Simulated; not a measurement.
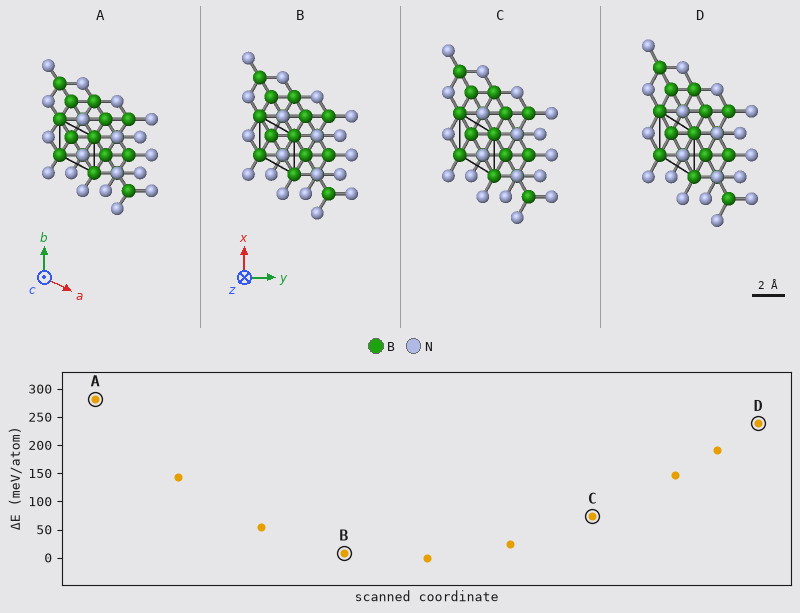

A scan of solid BN (R3m) along one coordinate. x, y and z are the Cartesian axes of the input. A ball-and-stick model of the conventional cell (3 times the calculation's cell), repeated 2 × 2 × 1 with one cell outlined, seen along the c axis. Lengths and directions refer to the drawn axes.

The calculation used DFT LDA, scalar-relativistic, plane waves, PAW. Set-up: plane-wave cutoff 420 eV; k-point mesh 12 × 12 × 12; occupations gaussian; smearing width 0.05 eV; no spin polarisation. Energies (free energies at the smearing named) are counted from the cell as listed in its source, which wasn't relaxed.

Question: What is being scanned?

Answer: The cell is strained along x alone, with the atoms kept at their fractional coordinates. In the frames the strain is −0.10 (A), −0.025 (B), 0.05 (C), 0.10 (D). Of the computed points the lowest is at the strain 0.00, 0.0 meV/atom. The end points stand at 282.3 meV/atom (−0.10) and 238.5 meV/atom (0.10). The unrelaxed reference is under a pressure of −4.2 GPa, which tilts the curve. The distortion takes the space group from R3m to Cm. At the strain −0.10 the cell of the drawing goes a 2.502 → 2.442 Å, b 2.502 → 2.252 Å, γ 120.0° → 117.5°.

Run times: 10 of the runs behind this (LDA single point; inputs of 2 atoms) took 5 to 25 s of wall time each (median 13 s), on one thread of Intel Xeon at 2.5 GHz (Skylake/Cascade Lake). Launch command: `dft run input.yaml --threads 1 --pin off --max-ram 2560MiB --backend cpu --events-out ev --progress --plain --runs-dir out`. The hosts were shared, so the times are rough. The program was a development build.
